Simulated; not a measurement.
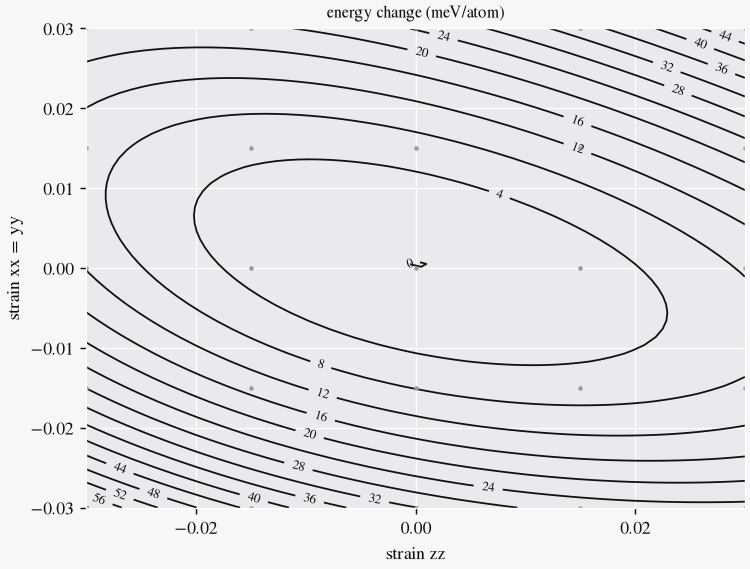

The figure shows the map of the energy change over strain zz and strain xx = yy.

Calculation: biaxial strain in the xy plane and strain along z of a crystal, fractional coordinates fixed, by plane-wave density functional theory with PAW datasets, free energies less that of the undisturbed cell, pressure positive in compression. Level: PBE, no spin polarisation.

Question: For which of these solids was it computed?
A. AlN, Fm-3m (No. 225), 8.4 Å³/atom
B. Li₂O, Fm-3m (No. 225), 8.2 Å³/atom
C. Mo, Im-3m (No. 229), 15.5 Å³/atom

Answer: A, AlN: energy change from 0.00 meV/atom to 60.28 meV/atom. The others give: Mo, energy change from −2 meV/atom to 160 meV/atom; Li₂O, energy change from 0.00 meV/atom to 19.96 meV/atom.

For AlN, limits of the calculation: reference crystal is not relaxed.

For Li₂O, limits of the calculation: reference crystal is not relaxed.

For Mo, limits of the calculation: reference crystal is not relaxed.

Run times: 75 of the runs behind this (PBE single point) took 0.53 to 14 s of wall time each (median 1.1 s), on one thread of various AMD EPYC and Arm Neoverse processors. The hosts were shared with other jobs. The program was a development build.
